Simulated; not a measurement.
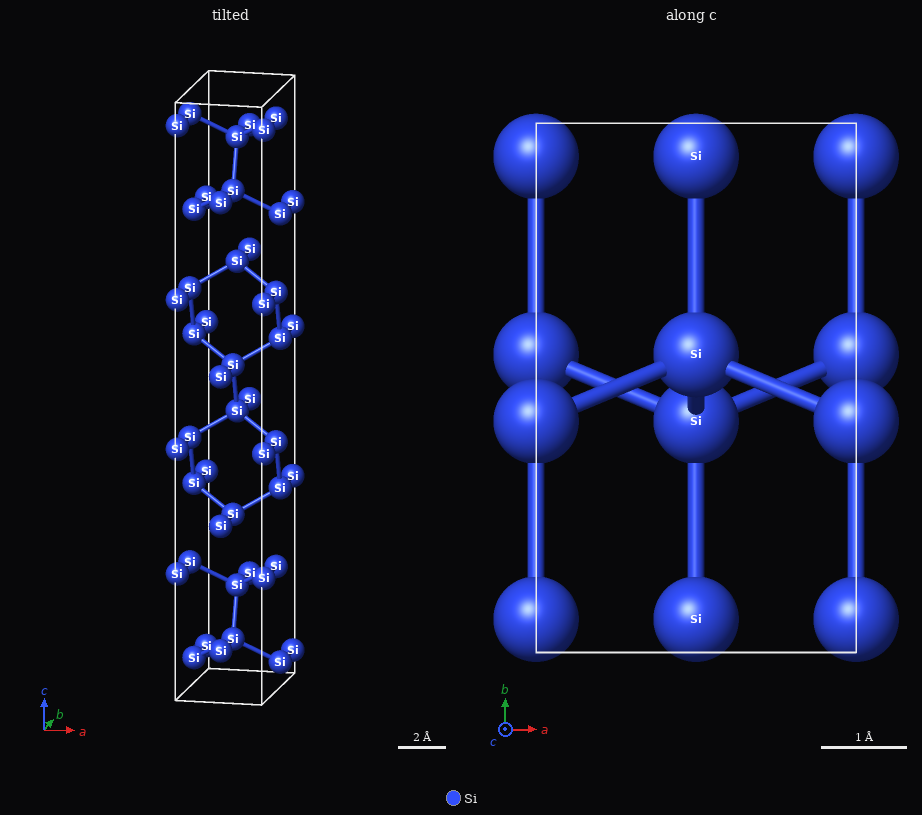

Ball-and-stick representation of a periodic structure, projected slightly off an axis and along the c axis. The lines enclose the conventional unit cell; boundary atoms appear with their images.

Si, space group Imma (No. 74), a = 3.80 Å, b = 6.29 Å, c = 26.34 Å, α = 90.00°, β = 90.00°, γ = 90.00°.

Computational set-up: DFT LDA, scalar-relativistic, plane waves, PAW, 420 eV cutoff, k-points about 0.21 Å⁻¹ apart, Gaussian smearing of 0.03 eV, no spin polarisation.

Question: How large a gap does the method give, if there is one?

Answer: No gap: in this calculation bands cross the Fermi level.

Question: Would the cell expand or shrink if it could?

Answer: The computed pressure is -1.1 GPa (stretched: it would shrink). The stress isn't hydrostatic: its largest component is 1.8 GPa in size.

It goes back to a structure listed in the Materials Project. The cell was then strained or its atoms displaced on purpose. It went into a calculation with the program.

The LDA single point behind this (16 atoms in its input) took 18 s (wall time) on 2 threads of Intel Xeon 6975P-C (Granite Rapids), with a peak memory of 1 GiB. The host was shared, so the time is rough. The program was a development build.
